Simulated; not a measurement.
# Calculations on WS$_{2}$

**1. Relaxation**

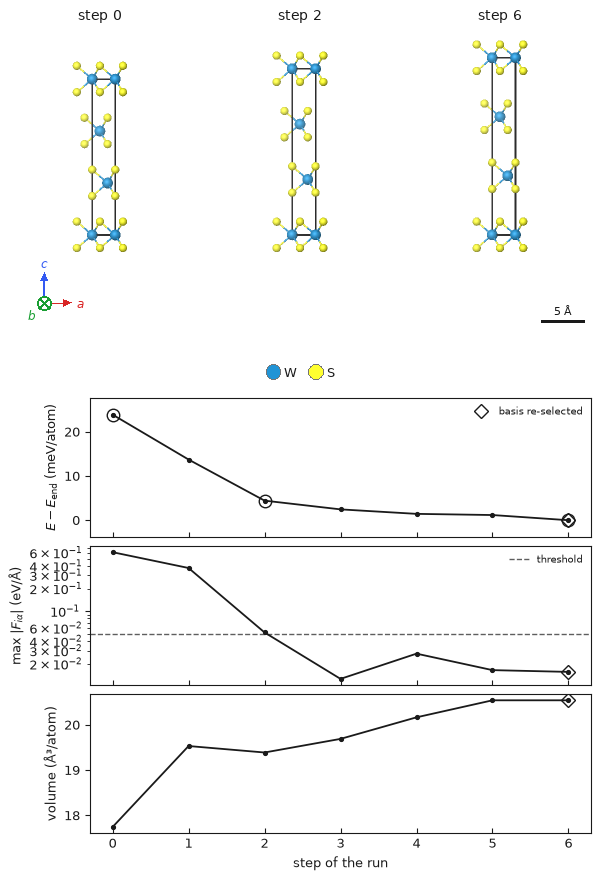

Frames of a relaxation of crystalline WS₂ (set up in R3m) (coarse preliminary run), marked on the history of the run. A ball-and-stick model of the conventional cell (3 times the calculation's cell), seen along the b axis. Lengths and directions refer to the drawn axes.

Level of theory: DFT PBE, scalar-relativistic, plane waves, PAW. (plane-wave cutoff 420 eV; k-point mesh 6 × 6 × 6; occupations gaussian; smearing width 0.1 eV; no spin polarisation; cell and atoms relaxed; force threshold 0.05 eV/Å; at most 80 steps)

Question: Describe the path.

Answer: The largest move relative to the cell is that of an S atom, 0.22 Å along −c. By element the largest moves are S 0.22 Å, W 0.01 Å. The drawn cell changes as follows: a = b 3.158 → 3.187 Å (+0.9 %), c 18.490 → 21.013 Å (+13.6 %); the volume changes by +15.8 %. Among the contacts that change: W–W 3.158 → 3.187 Å, S–W 2.391 → 2.419 Å. The space group stays R3m (No. 160). After 5 accepted moves (6 points after the start) the energy has fallen by 23.9 meV per atom. The largest force component goes from 0.61 to 0.016 eV/Å. The pressure goes from 4.59 to 0.20 GPa. At 1 point the geometry stayed and the basis and grid were re-selected for the new cell (energy shift of 1.2 meV per atom at most each time). Energy changes below include the shifts from bases selected anew. From step 0 to 2: an S atom moves most (0.11 Å), volume +9.3 %, energy −19.5 meV per atom. From step 2 to 6: S atoms move most (0.10 Å), volume +5.9 %, energy −4.4 meV per atom.

```csv
step,"E − E(0), meV/atom","largest force component, eV/Å","pressure, GPa","volume, Å³/atom",note
0,0.00,0.6087,4.59,17.744,
1,-10.16,0.3752,-0.61,19.532,
2,-19.46,0.0522,0.16,19.389,
3,-21.44,0.0126,0.43,19.690,
4,-22.45,0.0273,0.39,20.166,
5,-22.72,0.0165,0.13,20.542,
6,-23.89,0.0156,0.20,20.542,"same geometry, new basis"
```

**2. Relaxation**

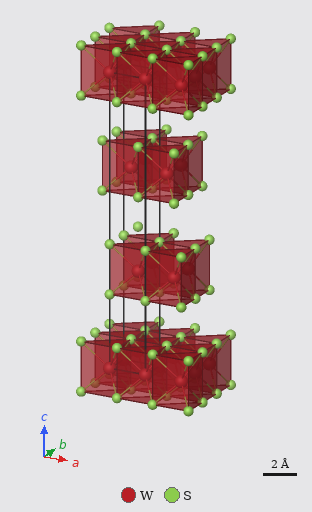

A crystal of WS2 (set up in R3m) (coarse preliminary run), before the relaxation. A polyhedral model of the conventional cell (3 times the calculation's cell), repeated 2 × 2 × 1 with one cell outlined, seen slightly off an axis. Lengths and directions refer to the drawn axes.

Theory: DFT PBE+D3(BJ), scalar-relativistic, plane waves, PAW.

Input
```yaml
crystal:
  lattice:
    - [1.5790003843, 0.9116362969, 6.16333]
    - [-1.5790003843, 0.9116362969, 6.16333]
    - [0.0, -1.8232725938, 6.16333]
  atoms:
    - { symbol: W, position: [0.0, 0.0, 0.0] }
    - { symbol: S, position: [0.7503, 0.7503, 0.7503] }
    - { symbol: S, position: [0.581, 0.581, 0.581] }
basis:
  ecutwfc: 420
kpoints:
  mp_grid: { grid: [6, 6, 6] }
hamiltonian:
  xc: pbe
  dispersion: d3bj
scf:
  occupations: { method: gaussian, width: 0.1 }
output:
  forces: true
  stress: true
  eigenvalues: true
relax:
  adjacent_minimum: "off"
  f_tol: 0.05
  max_steps: 80
  cell: { stress_tol: 0.5 }
```

Command:
```bash
dft run input.yaml --threads 1 --pin off --max-ram 2560MiB --backend cpu --events-out ev --progress --plain --runs-dir out
```

### Predict the outcome.

After 2 accepted moves (3 points after the start) the energy has fallen by 3.8 meV per atom. The largest force component goes from 0.61 to 0.039 eV/Å. Pressure: 0.55 GPa at the start and −0.19 GPa at the end. The SCF was repeated once at an unchanged geometry on a basis and grid sized afresh for the cell, which shifted the energy by 0.1 meV per atom at most. The largest move relative to the cell is that of S2, 0.044 Å along −c. By element the largest moves are S 0.044 Å, W 0.012 Å. The volume changes by −1.9 %, with a = b 3.158 → 3.157 Å (0.0 %), c 18.490 → 18.156 Å (−1.8 %). Among the contacts that change: W1–S2 2.391 → 2.408 Å, W1–S3 2.415 → 2.409 Å. The space group stays R3m (No. 160). Cost: 8.8 s on 1 thread of AMD EPYC 7R43 64-Core Processor (Zen 3) (shared host), peak memory 0.4 GiB.

The end point in the same view:

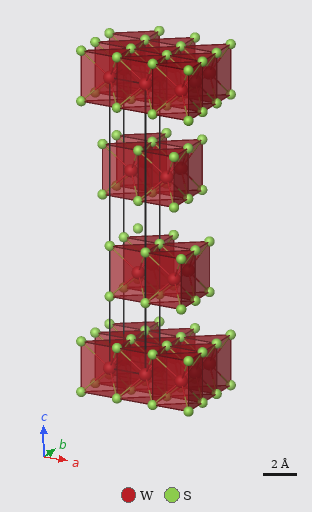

**3. A change**

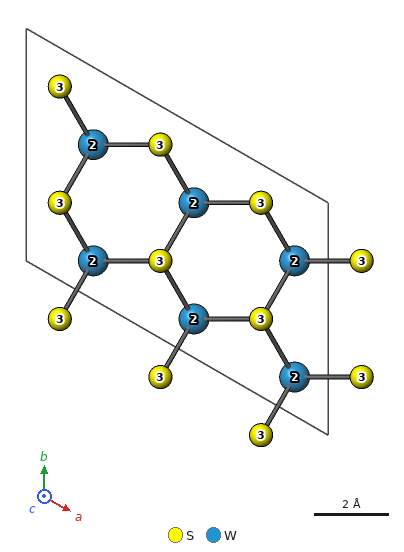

This is a slab of composition WS2 (cut from the R3m phase). A ball-and-stick model of the 3 × 2 repeat of the cell, outlined in the plane, without the vacuum, seen along the c axis.

Level of theory: DFT PBE+D3(BJ), scalar-relativistic, plane waves, PAW. (plane-wave cutoff 420 eV; k-point mesh 12 × 12 × 1; occupations gaussian; smearing width 0.02 eV; no spin polarisation)

Change: The sheet is strained in its plane (along x) by +2.0 %. The atoms are relaxed.

The input:
```yaml
crystal:
  lattice:
    - [3.2229348643, 0.0, 0.0]
    - [-1.6114674321, 2.736415164, 0.0]
    - [0.0, 0.0, 32.2905332489]
  atoms:
    - { symbol: S, position: [0.3333333333, 0.6666666667, 0.451202317] }
    - { symbol: W, position: [0.6666666667, 0.3333333333, 0.5000058821] }
    - { symbol: S, position: [0.3333333333, 0.6666666667, 0.5488105816] }
  periodic: [true, true, false]
basis:
  ecutwfc: 420
kpoints:
  mp_grid: { grid: [12, 12, 1] }
  band_path:
    path:
      - [0, 0, 0]
      - [0.5, 0, 0]
      - [0.3333333333333, 0.3333333333333, 0]
      - [0, 0, 0]
    npoints: 8
hamiltonian:
  xc: pbe
  dispersion: d3bj
scf:
  occupations: { method: gaussian, width: 0.02 }
output:
  forces: true
  stress: true
  eigenvalues: true
  write_density: true
  write_potential: true
  elf: true
  volumetric_format: npy
relax:
  adjacent_minimum: "off"
  f_tol: 0.01
  max_steps: 40
```

Command:
```bash
dft run input.yaml --threads 1 --pin off --max-ram 2560MiB --backend cpu --events-out ev --progress --plain --runs-dir out
```

Predict the response.

It costs 5.2 meV per atom. In the plane the drawn cell goes a 9.479 → 9.669 Å (+2.0 %), b 6.319 → 6.351 Å (+0.5 %). The largest moves relative to the cell and the layer's centre, 0.011 Å, are those of S1 and S3. S3 goes at 10° to the normal (−c side). Largest moves by element: S 0.011 Å, W 0.004 Å. Among the bonded contacts that change: S–W 2.411 → 2.408 to 2.422 Å. The space group (tolerance 0.01 Å) goes from P-6m2 (No. 187) to Amm2 (No. 38).

Drawn alike, the variant:

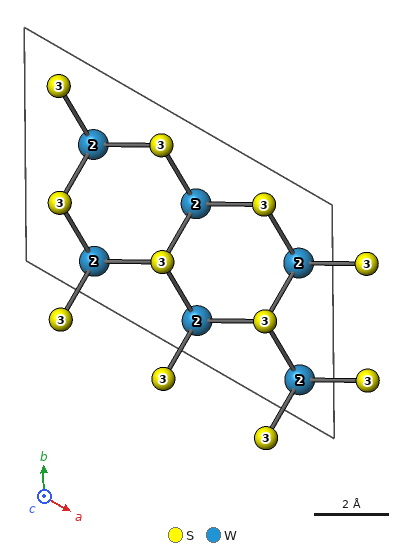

**4. Series**

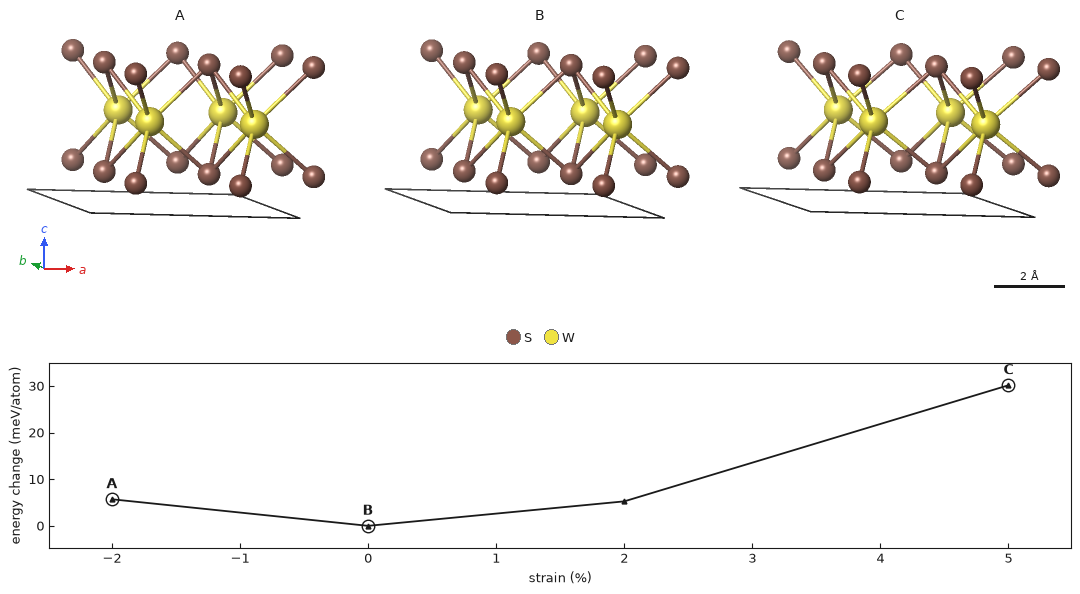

Members of a series of calculations on a slab of composition WS₂ (cut from the R3m phase), marked on the first curve. A ball-and-stick model of the 2 × 2 repeat of the cell, outlined in the plane, without the vacuum, seen slightly off an axis.

All numbers below come from an electronic-structure code, DFT PBE+D3(BJ), scalar-relativistic, plane waves, PAW. (plane-wave cutoff 420 eV; k-point mesh 12 × 12 × 1; occupations gaussian; smearing width 0.02 eV; no spin polarisation)

Describe the series.

Answer. A sheet under strain in its plane, along x. A (strain −2.0 %): energy change 5.7 meV/atom. B (strain 0.0 %): energy change 0.0 meV/atom. C (strain 5.0 %): energy change 30.2 meV/atom. The rest compares A with C. In the plane the drawn cell goes a 6.193 → 6.635 Å (+7.1 %), b 6.288 → 6.400 Å (+1.8 %). Some distances before and after: S–W 2.400 → 2.440 Å, S–W 2.414 → 2.405 Å.
